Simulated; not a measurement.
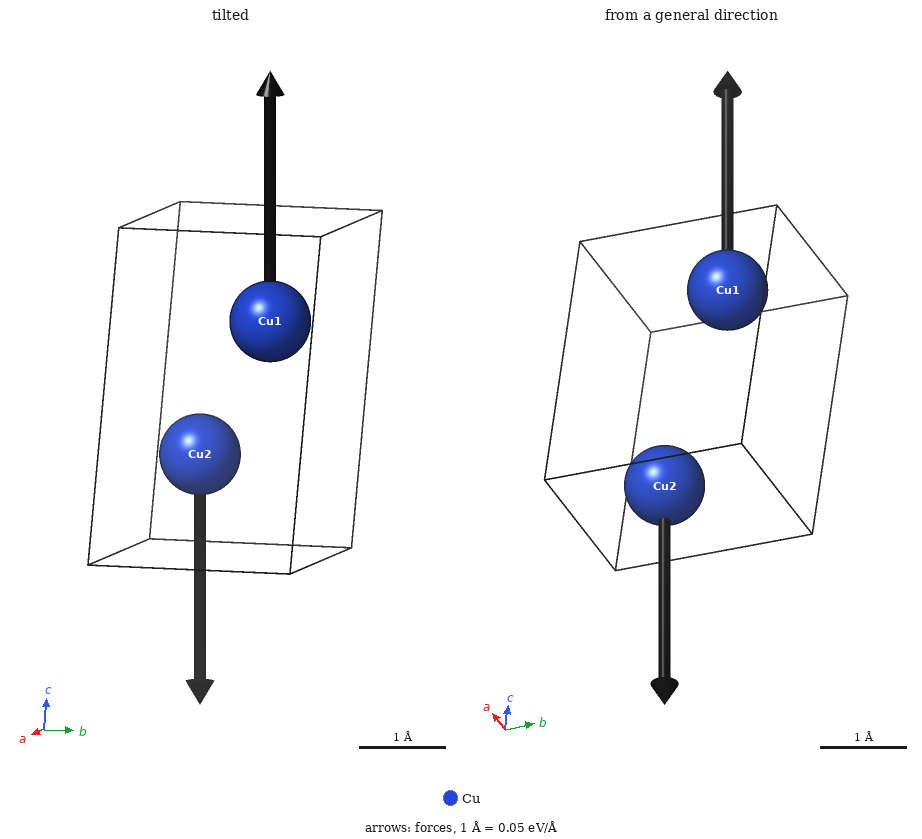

This spheres-only model is shown slightly off an axis and from a general direction. The lines enclose the cell (the run's own, in a reduced setting); boundary atoms appear with their images. The arrows are the computed forces on the atoms.

System: Cu. Setup: DFT PBEsol, scalar-relativistic, plane waves, PAW; plane waves to 420 eV, k-points about 0.14 Å⁻¹ apart, Gaussian smearing of 0.15 eV, no spin polarisation.

Could this be the end point of a relaxation?

No. The atoms still feel forces of up to about 0.13 eV/Å, above a usual threshold of 0.01 to 0.03 eV/Å.

Which atom is furthest from force balance?

Cu1 and Cu2, about 0.13 eV/Å.

The cell started as a structure listed in the Materials Project. The cell was then strained or its atoms displaced on purpose. It was run through an electronic-structure code as a DFT input.

Timing: the PBEsol single point behind this (2 atoms in its input) needed 26 s of wall time on one thread of Intel Xeon at 2.7 GHz, with a peak memory of 0.77 GiB. The host was shared, so the time is rough. The program was a development build.
